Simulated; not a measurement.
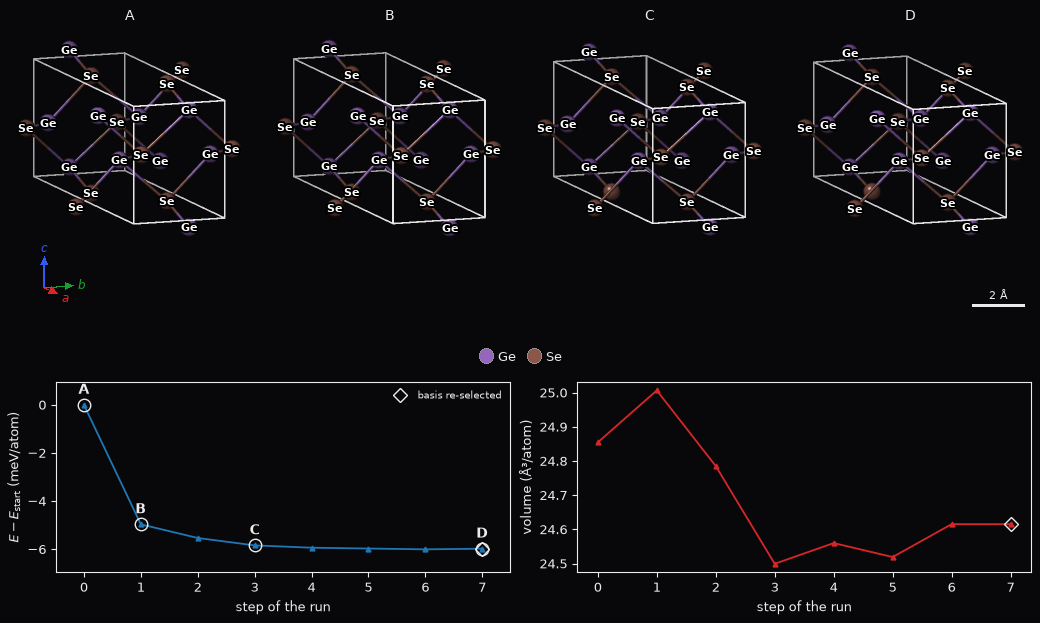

Frames of a relaxation of a crystal of GeSe (set up in Pnma), marked on the history of the run. Style: ball-and-stick. Shown: the cell of the calculation, slightly off an axis.

All numbers below come from an electronic-structure code, DFT PBE, scalar-relativistic, plane waves, PAW. Settings: plane-wave cutoff 420 eV; k-point mesh 4 × 8 × 6; occupations gaussian; smearing width 0.02 eV; no spin polarisation; cell and atoms relaxed; force threshold 0.005 eV/Å; at most 80 steps.

Q: Describe the path.

A: The energy falls by 6.0 meV per atom in 6 accepted moves (7 points after the start). The largest force component goes from 0.22 to 0.0029 eV/Å. Pressure: 1.44 GPa at the start and −0.03 GPa at the end. The SCF was repeated once at an unchanged geometry on a basis and grid sized afresh for the cell, which shifted the energy by less than 0.05 meV per atom at most. The largest moves relative to the cell, 0.082 Å, are those of Se atoms. By element the largest moves are Se 0.082 Å, Ge 0.028 Å. Cell: a 11.256 → 11.194 Å (−0.5 %), b 3.787 → 3.880 Å (+2.4 %), c 4.664 → 4.534 Å (−2.8 %). Volume −1.0 %. Some distances before and after: Ge–Se 2.560 → 2.605 Å, Ge–Se 2.556 → 2.587 Å. The space group stays Pnma (No. 62). Energy changes below include the shifts from bases selected anew. From step 0 to 1: Se atoms move most (0.06 Å), volume +0.6 %, energy −5.0 meV per atom. From step 1 to 3: Ge atoms move most (0.02 Å), volume −2.0 %, energy −0.9 meV per atom. From step 3 to 7: Ge atoms move most (0.02 Å), volume +0.5 %, energy −0.1 meV per atom.

```tsv
step	E − E(0), meV/atom	largest force component, eV/Å	pressure, GPa	volume, Å³/atom	note
0	0.00	0.2170	1.44	24.854	
1	-4.97	0.0320	-0.24	25.007	
2	-5.53	0.0133	-0.05	24.785	
3	-5.84	0.0283	0.11	24.499	
4	-5.94	0.0202	0.05	24.560	
5	-5.97	0.0146	0.03	24.519	
6	-6.01	0.0029	-0.03	24.615	
7	-5.98	0.0029	-0.03	24.615	same geometry, new basis
```

Cost: a run of the PBE cell relaxation behind this (8 atoms in its input) took 4.3 min on 2 threads of AMD EPYC 7R43 (Zen 3), with a peak memory of 0.96 GiB. The command was `dft run input.yaml --threads 2 --pin off --max-ram 5120MiB --backend cpu --events-out ev --progress --plain --runs-dir out`. The host was shared, and the program was a development build.
